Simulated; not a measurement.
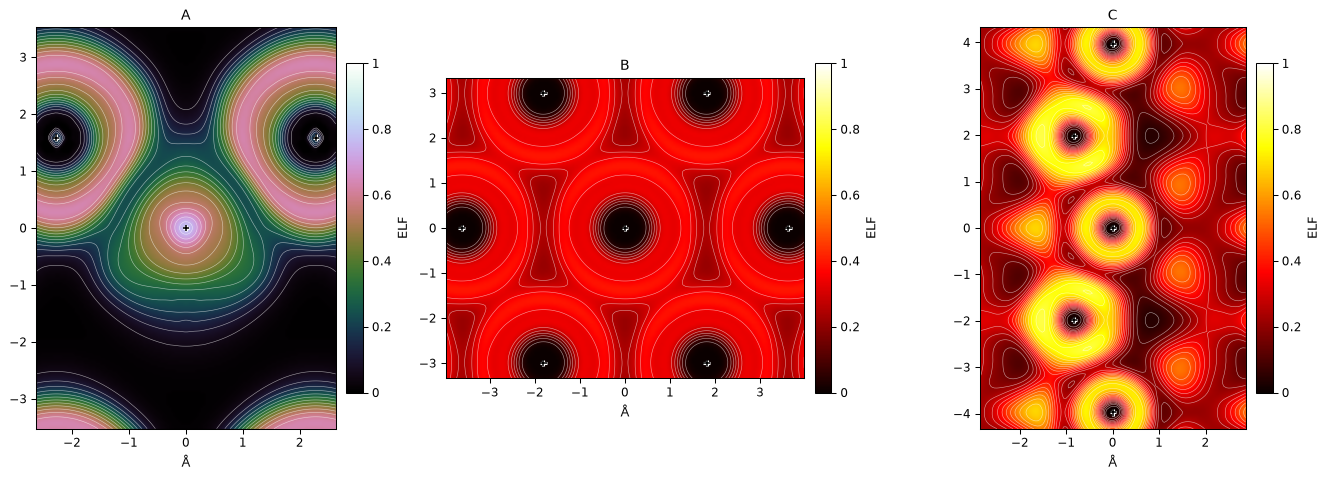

The ELF of 3 systems, each on a plane through atoms (crosses mark nuclei in the plane).

Level of theory: DFT r2SCAN, scalar-relativistic, plane waves, PAW.

System 1: HgTe, the (010) plane of the conventional cell. Space group I-4m2; changed on purpose from its base cell (strain +0.000 along x and y, -0.015 along z, atoms carried along); computed pressure about 4 GPa in this cell.

```xyz
4
Lattice="3.2235 -3.2235 0.0000 3.2235 3.2235 0.0000 0.0000 0.0000 6.3503" Properties=species:S:1:pos:R:3 pbc="T T T"
Hg    0.0000    0.0000    0.0000
Hg    3.2235    0.0000    3.1751
Te    1.6118   -1.6118    1.5876
Te    1.6118    1.6118    4.7627
```

System 2: Sn, the (011̄) plane of the conventional cell. Space group Immm; a structure from a database of computed crystals, not necessarily the ambient phase; changed on purpose from its base cell (strain +0.050 along x and y, +0.000 along z, atoms carried along); computed pressure about −5 GPa in this cell.

```
CELL_PARAMETERS angstrom
3.62573 0.00000 0.00000
0.00000 3.72865 0.00000
0.00000 0.00000 4.67668
ATOMIC_POSITIONS crystal
Sn 0.00000 0.00000 0.00000
Sn 0.50000 0.50000 0.50000
```

System 3: WC, the (101̄) plane of the conventional cell. Space group C2; changed on purpose from its base cell (strain +0.0375 x Voigt [0, 0, 0, 0, 1, 0], atoms carried along); computed pressure about 5 GPa in this cell.

```
W C
1.0
    -2.90050    0.00000   -0.05438
     0.00000   -5.02382    0.00000
     0.05304    0.00000    2.82900
W C
2 2
Direct
  0.50000 0.50000 0.00000
  0.00000 0.00000 0.00000
  0.50000 0.83333 0.50000
  0.00000 0.33333 0.50000
```

Q: Match each panel to its system.

A: Panel A is system 1, HgTe: the plane holds Hg and Te. Hg–Te (2.78 Å): the ELF is about 0.45 at the midpoint and 0.25 at its lowest between the atoms. Panel B is system 2, Sn: the plane holds Sn. Sn–Sn (3.50 Å): the ELF is about 0.35 at the midpoint. Panel C is system 3, WC: the plane holds W and C. W–C (2.16 Å): the ELF peaks at about 0.80 in the valence shell of C, 0.7 Å from its nucleus, and is about 0.30 at the midpoint.

Timing: 3 timed runs behind this (r2SCAN single point) took 45 to 77 s of wall time each, on one thread of Intel Xeon at 2.7 GHz. Launch command: `dft run input.yaml --threads 1 --pin off --max-ram 2560MiB --backend cpu --events-out ev --progress --plain --runs-dir out`. The hosts were shared with other jobs. The program was a development build.
